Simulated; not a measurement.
**Geometry relaxation, with input and output: AlN (part 1 of 3)**

System: AlN (slab, 24 atoms in the cell).
Method: DFT PBE+D3(BJ), scalar-relativistic, plane waves, PAW, no spin polarisation.

The structure derives from an entry of the Crystallography Open Database. The input holds or restrains some coordinates. It belongs to a series of runs on one base structure; here: clean slab, lower planes held.

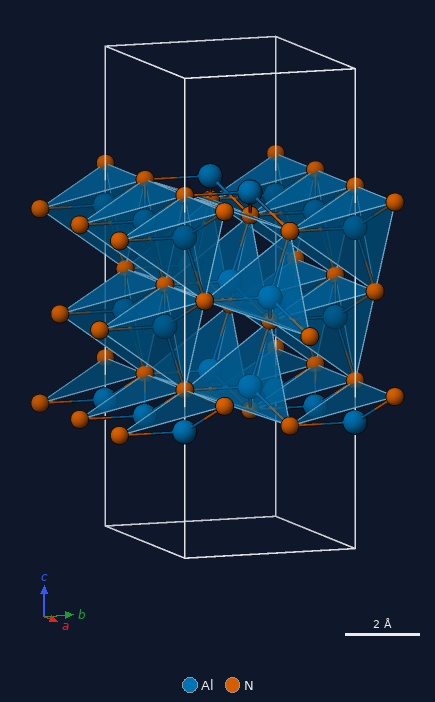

Figure 1. The starting structure (polyhedral view of the cell of the calculation, with the vacuum cut short, seen slightly off an axis; polyhedra are completed across the faces of the cell). An atom can appear more than once, as a periodic image.

### Input
```yaml
crystal:
  lattice:
    - [6.2188310403, 0.0, 0.0]
    - [0.0, 4.9787845624, 0.0]
    - [0.0, 0.0, 22.2832766065]
  atoms:
    - { symbol: Al, position: [0.5, 0.9984424904, 0.359013629] }
    - { symbol: Al, position: [0.0, 0.9984424904, 0.359013629] }
    - { symbol: "N", position: [0.5, 0.6165575096, 0.359013629] }
    - { symbol: "N", position: [0.0, 0.6165575096, 0.359013629] }
    - { symbol: Al, position: [0.75, 0.4984424904, 0.3992954493] }
    - { symbol: Al, position: [0.25, 0.4984424904, 0.3992954493] }
    - { symbol: "N", position: [0.75, 0.1165575096, 0.3992954493] }
    - { symbol: "N", position: [0.25, 0.1165575096, 0.3992954493] }
    - { symbol: Al, position: [0.75, 0.9984424904, 0.4798590899] }
    - { symbol: Al, position: [0.25, 0.9984424904, 0.4798590899] }
    - { symbol: "N", position: [0.75, 0.6165575096, 0.4798590899] }
    - { symbol: "N", position: [0.25, 0.6165575096, 0.4798590899] }
    - { symbol: Al, position: [0.0, 0.4984424904, 0.5201409101] }
    - { symbol: Al, position: [0.5, 0.4984424904, 0.5201409101] }
    - { symbol: "N", position: [0.0, 0.1165575096, 0.5201409101] }
    - { symbol: "N", position: [0.5, 0.1165575096, 0.5201409101] }
    - { symbol: Al, position: [0.0, 0.9984424904, 0.6007045507] }
    - { symbol: Al, position: [0.5, 0.9984424904, 0.6007045507] }
    - { symbol: "N", position: [0.0, 0.6165575096, 0.6007045507] }
    - { symbol: "N", position: [0.5, 0.6165575096, 0.6007045507] }
    - { symbol: Al, position: [0.25, 0.4984424904, 0.640986371] }
    - { symbol: Al, position: [0.75, 0.4984424904, 0.640986371] }
    - { symbol: "N", position: [0.25, 0.1165575096, 0.640986371] }
    - { symbol: "N", position: [0.75, 0.1165575096, 0.640986371] }
basis:
  ecutwfc: 420
kpoints:
  mp_grid: { grid: [3, 3, 1] }
hamiltonian:
  xc: pbe
  dispersion: d3bj
scf:
  occupations: { method: gaussian, width: 0.05 }
output:
  forces: true
  eigenvalues: true
  write_density: true
  write_potential: true
  elf: true
  volumetric_format: npy
relax:
  adjacent_minimum: "off"
  f_tol: 0.03
  max_steps: 70
  constraints: [{ sites: [0, 1, 2, 3, 4, 5, 6, 7, 8, 9, 10, 11] }]
efield:
  axis: 3
  dipole_correction: true
  ramp_width: 0.04
```

Launch command:
```bash
dft run input.yaml --threads 2 --pin off --max-ram 5120MiB --backend cpu --events-out ev --progress --plain --runs-dir out
```

### What the program printed
```
Engine: dft, aarch64-unknown-linux-gnu
Pseudopotentials: kind: paw
Pseudopotential: Al, paw, valence charge 3, recommended cutoff 420 eV (normal), Al.paw
Pseudopotential: N, paw, valence charge 5, recommended cutoff 420 eV (normal), N.paw
Functional definition: PBE
  parameter kappa = 0.804
  parameter beta = 0.06672455060314922
  exchange = pbe_x(kappa = kappa, mu = beta*pi^2/3)
  correlation = pbe_c(beta = beta)
Crystal: 24 atoms, lattice volume = 689.940 Å³
Basis set: ecut = 420 eV, 13575 PW (Γ), exchange–correlation on 90×72×300 points (8 copies of the dense FFT grid, shifted against one another)
Bands: 72, of which v1, the nominal top of the filled ones, is band 48 counted from 1 (47 counted from 0)
Symmetry: 4 space group operations
k-points: 4 of 9 (time reversal used)
Non-local potential: Al, projectors of the file, l = 0: 2, l = 1: 2, l = 2: 1
Non-local potential: N, projectors of the file, l = 0: 2, l = 1: 2, l = 2: 1
PAW form: soft (Blöchl's): semilocal exchange-correlation on the pseudo side does not see the compensation charge
PAW one-centre angular grid: Al, 110 points (default); XC on 64 Gauss nodes
PAW one-centre angular grid: N, 110 points (default); XC on 64 Gauss nodes
Initial density: superposition of atomic densities (neutral atoms: chi_scale 0, normalization atom), corrected by the library's trained network
Initial wavefunctions: pseudopotential atomic-orbital guess
Functional: x = pbe(κ = 0.804, μ = 0.2195149727645171), c = pbe(β = 0.06672455060314922)
SCF iter   1: F=—  HF=-11085.524384 eV  |F-HF|=—  |Δ(HF+E_count)|=         —  Δρ=1.67e-3  dr2=1.56e-2  ethr=1.77e-3  p=0.000 e·Å  D=5.99e-14 V/Å  ΔV_dip=-0.00 eV  dr2_dipole=3.99e-8  V_vac-E_F(+/−)=4.27/4.27 eV  ⟨swp⟩=14.2  Hψ=2132  notcnv=0  defer=30
efield: sawtooth ramp at fractional position 0.9800 (placed from the atoms, in the widest stretch of the axis that holds none; the zero of the levels goes with the place), width 0.0400; the density the first Hamiltonian is built on has a dipole p = 0.000 e·Å; the dipole correction subtracts the counter field D = 5.99e-14 V/Å, which shifts the + side's vacuum level by -0.00 eV against the − side's; the planar-averaged density in the ramp window peaks in size at 5.3e-6 e/Å³
preconditioner: auto → Resta (q_TF=auto, 1.964 Å⁻¹)  ε∞=2.5  [insulator: Δε(μ)=1.237 eV  Ē_g=11.167 eV  σ=0.050 eV  W_gap=1.00  n_scr=84 (ndim 8)  ℏωp=13.9 eV  f_vac=0.550  D(μ)=0.00/eV (n_scr^D=0)  ε∞_Penn≈2.5  vacuum switching on, ρ_ref=9.0e-3 e/Å³]
SCF iter   2: F=—  HF=-11085.524394 eV  |F-HF|=—  |Δ(HF+E_count)|=   1.02e-5  Δρ=9.03e-4  dr2=5.24e-3  ethr=1.63e-5  p=-0.000 e·Å  D=-3.12e-5 V/Å  ΔV_dip=0.00 eV  dr2_dipole=6.59e-8  V_vac-E_F(+/−)=4.32/4.32 eV  ⟨swp⟩=2.0  Hψ=527  notcnv=0  defer=66
SCF iter   3: F=—  HF=-11085.525495 eV  |F-HF|=—  |Δ(HF+E_count)|=   1.10e-3  Δρ=4.70e-4  dr2=1.25e-3  ethr=5.46e-6  p=0.000 e·Å  D=9.28e-7 V/Å  ΔV_dip=-0.00 eV  dr2_dipole=1.68e-10  V_vac-E_F(+/−)=4.31/4.31 eV  ⟨swp⟩=2.0  Hψ=368  notcnv=0  defer=66
SCF iter   4: F=—  HF=-11085.526314 eV  |F-HF|=—  |Δ(HF+E_count)|=   8.19e-4  Δρ=1.98e-4  dr2=2.22e-4  ethr=1.30e-6  p=0.000 e·Å  D=1.22e-5 V/Å  ΔV_dip=-0.00 eV  dr2_dipole=5.70e-9  V_vac-E_F(+/−)=4.32/4.32 eV  ⟨swp⟩=2.2  Hψ=354  notcnv=0  defer=66
SCF iter   5: F=—  HF=-11085.526517 eV  |F-HF|=—  |Δ(HF+E_count)|=   2.03e-4  Δρ=5.25e-5  dr2=1.96e-5  ethr=2.31e-7  p=0.000 e·Å  D=8.29e-7 V/Å  ΔV_dip=-0.00 eV  dr2_dipole=1.70e-10  V_vac-E_F(+/−)=4.32/4.32 eV  ⟨swp⟩=2.0  Hψ=347  notcnv=0  defer=66
SCF iter   6: F=-11085.526536 eV  HF=-11085.526535 eV  |F-HF|=9.63e-7  |Δ(HF+E_count)|=   1.79e-5  Δρ=1.20e-5  dr2=8.93e-7  ethr=2.04e-8  p=-0.000 e·Å  D=-2.28e-6 V/Å  ΔV_dip=0.00 eV  dr2_dipole=4.06e-10  V_vac-E_F(+/−)=4.32/4.32 eV  ⟨swp⟩=32.0  Hψ=3408  notcnv=0
SCF 1 converged in 6 iterations: F = -11085.526536 eV  dr2 = 8.93e-7
  greatest PAW one-centre occupation: 0.792 electrons in one spin orbital (limit 2), on the N atom at site 19 (counted from 0), in its partial waves of l = 0
relax step   1: F+E_penalty+E_count = -11085.52653568 eV  Δ(F+E_penalty+E_count) = +0.000e0 eV  max|allowed force component| = 1.866e0 eV/Å  Δτ_max = 0.0000 Å  (6 SCF iters, dr2 threshold 2.25e-5 eV, accepted)
Initial density: handed on by an earlier stage of this run
Initial wavefunctions: those handed on with the density
iter 1 solved again at ethr=1.73e-4 eV; its pass at ethr=3.10e-3 eV (dr2=1.66e-1 eV) is discarded
SCF iter   1: F=—  HF=-11086.223311 eV  |F-HF|=—  |Δ(HF+E_count)|=         —  Δρ=4.54e-3  dr2=1.68e-1  ethr=1.73e-4  p=-0.000 e·Å  D=-2.28e-6 V/Å  ΔV_dip=0.00 eV  dr2_dipole=1.11e-3  V_vac-E_F(+/−)=4.25/4.25 eV  ⟨swp⟩=2.0  Hψ=1132  notcnv=0  defer=76
efield: sawtooth ramp at fractional position 0.9800 (handed on by an earlier solve), width 0.0400; the density the first Hamiltonian is built on has a dipole p = -0.000 e·Å; the dipole correction subtracts the counter field D = -2.28e-6 V/Å, which shifts the + side's vacuum level by +0.00 eV against the − side's; the planar-averaged density in the ramp window peaks in size at 9.3e-8 e/Å³
preconditioner: auto → Resta (q_TF=auto, 1.964 Å⁻¹)  ε∞=2.5  [insulator: Δε(μ)=1.487 eV  Ē_g=11.327 eV  σ=0.050 eV  W_gap=1.00  n_scr=84 (ndim 8)  ℏωp=13.9 eV  f_vac=0.559  D(μ)=0.00/eV (n_scr^D=0)  ε∞_Penn≈2.5  vacuum switching on, ρ_ref=9.3e-3 e/Å³]
SCF iter   2: F=—  HF=-11086.195282 eV  |F-HF|=—  |Δ(HF+E_count)|=   2.80e-2  Δρ=2.28e-3  dr2=3.87e-2  ethr=1.73e-4  p=-0.024 e·Å  D=-6.18e-3 V/Å  ΔV_dip=0.14 eV  dr2_dipole=4.23e-5  V_vac-E_F(+/−)=4.38/4.24 eV  ⟨swp⟩=2.8  Hψ=388  notcnv=0  defer=76
SCF iter   3: F=—  HF=-11086.191718 eV  |F-HF|=—  |Δ(HF+E_count)|=   3.56e-3  Δρ=1.11e-3  dr2=9.61e-3  ethr=4.03e-5  p=-0.030 e·Å  D=-7.97e-3 V/Å  ΔV_dip=0.18 eV  dr2_dipole=3.96e-4  V_vac-E_F(+/−)=4.43/4.25 eV  ⟨swp⟩=2.0  Hψ=508  notcnv=0  defer=78
SCF iter   4: F=—  HF=-11086.192610 eV  |F-HF|=—  |Δ(HF+E_count)|=   8.92e-4  Δρ=5.48e-4  dr2=2.41e-3  ethr=1.00e-5  p=-0.049 e·Å  D=-1.30e-2 V/Å  ΔV_dip=0.29 eV  dr2_dipole=1.34e-9  V_vac-E_F(+/−)=4.54/4.25 eV  ⟨swp⟩=2.0  Hψ=373  notcnv=0  defer=78
SCF iter   5: F=—  HF=-11086.192769 eV  |F-HF|=—  |Δ(HF+E_count)|=   1.59e-4  Δρ=1.30e-4  dr2=1.78e-4  ethr=2.51e-6  p=-0.054 e·Å  D=-1.42e-2 V/Å  ΔV_dip=0.32 eV  dr2_dipole=2.82e-6  V_vac-E_F(+/−)=4.57/4.25 eV  ⟨swp⟩=2.0  Hψ=383  notcnv=0  defer=78
SCF iter   6: F=-11086.192866 eV  HF=-11086.192862 eV  |F-HF|=4.27e-6  |Δ(HF+E_count)|=   9.32e-5  Δρ=4.14e-5  dr2=1.66e-5  ethr=1.04e-7  p=-0.057 e·Å  D=-1.49e-2 V/Å  ΔV_dip=0.33 eV  dr2_dipole=1.04e-6  V_vac-E_F(+/−)=4.58/4.25 eV  ⟨swp⟩=27.2  Hψ=3674  notcnv=0
SCF 2 converged in 6 iterations: F = -11086.192866 eV  dr2 = 1.66e-5
relax step   2: F+E_penalty+E_count = -11086.19286608 eV  Δ(F+E_penalty+E_count) = -6.663e-1 eV  max|allowed force component| = 1.111e0 eV/Å  Δτ_max = 0.1707 Å  (6 SCF iters, dr2 threshold 1.00e-4 eV, accepted)
SCF iter   1: F=—  HF=-11086.568397 eV  |F-HF|=—  |Δ(HF+E_count)|=         —  Δρ=6.72e-3  dr2=3.93e-1  ethr=9.96e-4  p=-0.057 e·Å  D=-1.49e-2 V/Å  ΔV_dip=0.33 eV  dr2_dipole=3.12e-3  V_vac-E_F(+/−)=4.57/4.24 eV  ⟨swp⟩=4.2  Hψ=775  notcnv=0  defer=72
efield: sawtooth ramp at fractional position 0.9800 (handed on by an earlier solve), width 0.0400; the density the first Hamiltonian is built on has a dipole p = -0.057 e·Å; the dipole correction subtracts the counter field D = -1.49e-2 V/Å, which shifts the + side's vacuum level by +0.33 eV against the − side's; the planar-averaged density in the ramp window peaks in size at 1.5e-7 e/Å³
preconditioner: auto → Resta (q_TF=auto, 1.964 Å⁻¹)  ε∞=2.5  [insulator: Δε(μ)=1.524 eV  Ē_g=11.456 eV  σ=0.050 eV  W_gap=1.00  n_scr=84 (ndim 8)  ℏωp=13.9 eV  f_vac=0.562  D(μ)=0.00/eV (n_scr^D=0)  ε∞_Penn≈2.5  vacuum switching on, ρ_ref=9.5e-3 e/Å³]
SCF iter   2: F=—  HF=-11086.457953 eV  |F-HF|=—  |Δ(HF+E_count)|=   1.10e-1  Δρ=2.72e-3  dr2=6.38e-2  ethr=4.10e-4  p=-0.088 e·Å  D=-2.30e-2 V/Å  ΔV_dip=0.51 eV  dr2_dipole=1.54e-3  V_vac-E_F(+/−)=4.74/4.23 eV  ⟨swp⟩=2.2  Hψ=509  notcnv=0  defer=80
SCF iter   3: F=—  HF=-11086.444789 eV  |F-HF|=—  |Δ(HF+E_count)|=   1.32e-2  Δρ=1.34e-3  dr2=1.30e-2  ethr=6.65e-5  p=-0.067 e·Å  D=-1.76e-2 V/Å  ΔV_dip=0.39 eV  dr2_dipole=1.39e-4  V_vac-E_F(+/−)=4.62/4.23 eV  ⟨swp⟩=2.5  Hψ=386  notcnv=0  defer=80
SCF iter   4: F=—  HF=-11086.443158 eV  |F-HF|=—  |Δ(HF+E_count)|=   1.63e-3  Δρ=3.48e-4  dr2=7.41e-4  ethr=1.35e-5  p=-0.071 e·Å  D=-1.85e-2 V/Å  ΔV_dip=0.41 eV  dr2_dipole=4.06e-6  V_vac-E_F(+/−)=4.64/4.23 eV  ⟨swp⟩=2.0  Hψ=508  notcnv=0  defer=80
SCF iter   5: F=—  HF=-11086.443473 eV  |F-HF|=—  |Δ(HF+E_count)|=   3.14e-4  Δρ=1.70e-4  dr2=2.25e-4  ethr=7.72e-7  p=-0.074 e·Å  D=-1.95e-2 V/Å  ΔV_dip=0.43 eV  dr2_dipole=2.04e-6  V_vac-E_F(+/−)=4.66/4.22 eV  ⟨swp⟩=2.0  Hψ=389  notcnv=0  defer=80
SCF iter   6: F=-11086.443472 eV  HF=-11086.443473 eV  |F-HF|=1.18e-6  |Δ(HF+E_count)|=   1.34e-7  Δρ=4.19e-5  dr2=1.33e-5  ethr=8.03e-8  p=-0.074 e·Å  D=-1.94e-2 V/Å  ΔV_dip=0.43 eV  dr2_dipole=2.44e-7  V_vac-E_F(+/−)=4.66/4.22 eV  ⟨swp⟩=26.0  Hψ=3571  notcnv=0
SCF 3 converged in 6 iterations: F = -11086.443472 eV  dr2 = 1.33e-5
  greatest PAW one-centre occupation: 0.795 electrons in one spin orbital (limit 2), on the N atom at site 23 (counted from 0), in its partial waves of l = 0
relax step   3: F+E_penalty+E_count = -11086.44347162 eV  Δ(F+E_penalty+E_count) = -2.506e-1 eV  max|allowed force component| = 1.006e0 eV/Å  Δτ_max = 0.1148 Å  (6 SCF iters, dr2 threshold 7.71e-5 eV, accepted)
SCF iter   1: F=—  HF=-11086.518415 eV  |F-HF|=—  |Δ(HF+E_count)|=         —  Δρ=2.38e-3  dr2=6.27e-2  ethr=5.84e-4  p=-0.074 e·Å  D=-1.94e-2 V/Å  ΔV_dip=0.43 eV  dr2_dipole=6.99e-4  V_vac-E_F(+/−)=4.66/4.22 eV  ⟨swp⟩=2.5  Hψ=553  notcnv=0  defer=80
efield: sawtooth ramp at fractional position 0.9800 (handed on by an earlier solve), width 0.0400; the density the first Hamiltonian is built on has a dipole p = -0.074 e·Å; the dipole correction subtracts the counter field D = -1.94e-2 V/Å, which shifts the + side's vacuum level by +0.43 eV against the − side's; the planar-averaged density in the ramp window peaks in size at 1.0e-7 e/Å³
preconditioner: auto → Resta (q_TF=auto, 1.964 Å⁻¹)  ε∞=2.5  [insulator: Δε(μ)=1.543 eV  Ē_g=11.439 eV  σ=0.050 eV  W_gap=1.00  n_scr=84 (ndim 8)  ℏωp=13.9 eV  f_vac=0.562  D(μ)=0.00/eV (n_scr^D=0)  ε∞_Penn≈2.5  vacuum switching on, ρ_ref=9.5e-3 e/Å³]
SCF iter   2: F=—  HF=-11086.497756 eV  |F-HF|=—  |Δ(HF+E_count)|=   2.07e-2  Δρ=8.57e-4  dr2=6.88e-3  ethr=6.53e-5  p=-0.059 e·Å  D=-1.55e-2 V/Å  ΔV_dip=0.35 eV  dr2_dipole=1.15e-4  V_vac-E_F(+/−)=4.57/4.23 eV  ⟨swp⟩=2.0  Hψ=467  notcnv=0  defer=80
SCF iter   3: F=—  HF=-11086.496164 eV  |F-HF|=—  |Δ(HF+E_count)|=   1.59e-3  Δρ=5.87e-4  dr2=2.43e-3  ethr=7.16e-6  p=-0.068 e·Å  D=-1.79e-2 V/Å  ΔV_dip=0.40 eV  dr2_dipole=5.32e-6  V_vac-E_F(+/−)=4.62/4.22 eV  ⟨swp⟩=2.8  Hψ=396  notcnv=0  defer=80
SCF iter   4: F=—  HF=-11086.495747 eV  |F-HF|=—  |Δ(HF+E_count)|=   4.17e-4  Δρ=1.69e-4  dr2=2.08e-4  ethr=2.53e-6  p=-0.068 e·Å  D=-1.80e-2 V/Å  ΔV_dip=0.40 eV  dr2_dipole=8.23e-6  V_vac-E_F(+/−)=4.62/4.22 eV  ⟨swp⟩=2.0  Hψ=376  notcnv=0  defer=80
SCF iter   5: F=-11086.495730 eV  HF=-11086.495743 eV  |F-HF|=1.31e-5  |Δ(HF+E_count)|=   4.24e-6  Δρ=6.41e-5  dr2=3.22e-5  ethr=1.04e-7  p=-0.071 e·Å  D=-1.86e-2 V/Å  ΔV_dip=0.42 eV  dr2_dipole=1.23e-7  V_vac-E_F(+/−)=4.64/4.22 eV  ⟨swp⟩=23.0  Hψ=3360  notcnv=0
SCF 4 converged in 5 iterations: F = -11086.495730 eV  dr2 = 3.22e-5
  greatest PAW one-centre occupation: 0.794 electrons in one spin orbital (limit 2), on the N atom at site 23 (counted from 0), in its partial waves of l = 0
relax step   4: F+E_penalty+E_count = -11086.49572977 eV  Δ(F+E_penalty+E_count) = -5.226e-2 eV  max|allowed force component| = 7.843e-2 eV/Å  Δτ_max = 0.0394 Å  (5 SCF iters, dr2 threshold 1.00e-4 eV, accepted)
```

Run time: a run of the PBE+D3(BJ) relaxation behind this (24 atoms in its input) took 1.7 min of wall time on 2 threads of Arm Neoverse V1, with a peak memory of 0.91 GiB. The host was shared with other jobs. The program was a development build.
